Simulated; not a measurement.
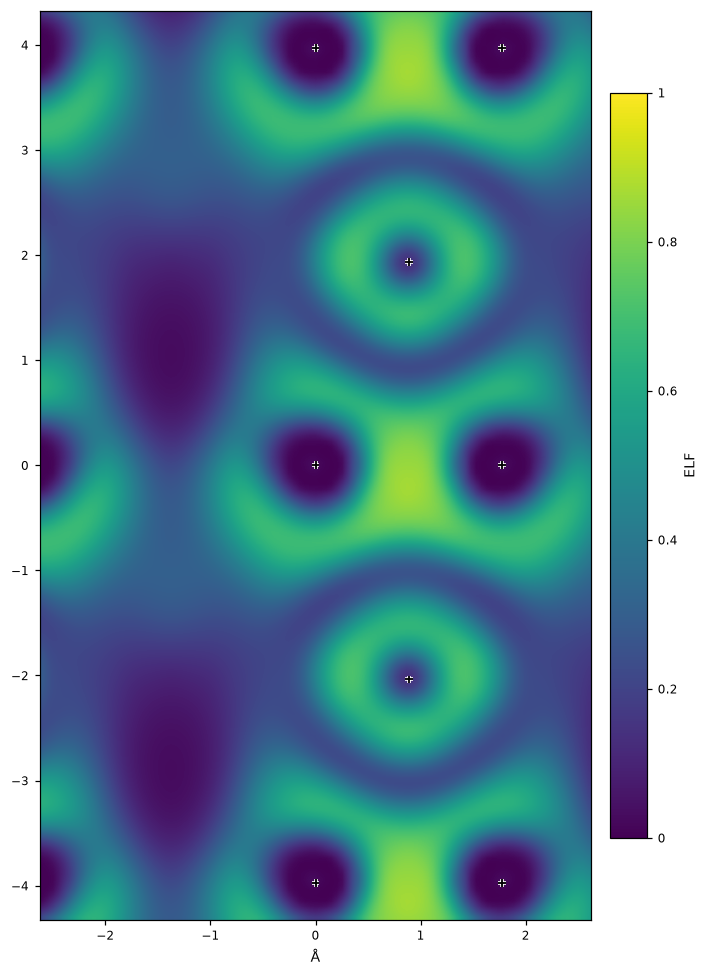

The ELF on a plane through atoms (crosses mark nuclei in the plane).

Theory: DFT r2SCAN, scalar-relativistic, plane waves, PAW.

Candidates:
A. YIr$_{2}$, a = 7.54 Å, b = 7.54 Å, c = 7.54 Å, α = 90.00°, β = 90.00°, γ = 90.00°. Space group Fd-3m; computed without spin polarisation.
B. B$_{2}$Ru, a = 2.80 Å, b = 4.55 Å, c = 3.97 Å, α = 90.00°, β = 90.00°, γ = 90.00°. Space group Pmmn; changed on purpose from its base cell (volume × 0.94, shape and atoms relaxed); computed pressure about 21 GPa in this cell; computed without spin polarisation.

Question: Which candidate gave the map?

Answer: Candidate B: B$_{2}$Ru on the (100) plane of the conventional cell, which holds B and Ru. B–B (1.78 Å): the ELF peaks at about 0.85 between the atoms. B–Ru (2.13 Å): the ELF peaks at about 0.65 in the valence shell of B, 0.7 Å from its nucleus, and is about 0.25 at the midpoint.

Wall time of the runs with 6 atoms in the input: r2SCAN cell relaxation, 2.6 min on one thread of Arm Neoverse N1; r2SCAN fixed-volume relaxation, 4 min on 2 threads of AMD EPYC (Zen 3). The times give a sense of scale, and aren't a controlled comparison. The hosts were shared, and the program was a development build.
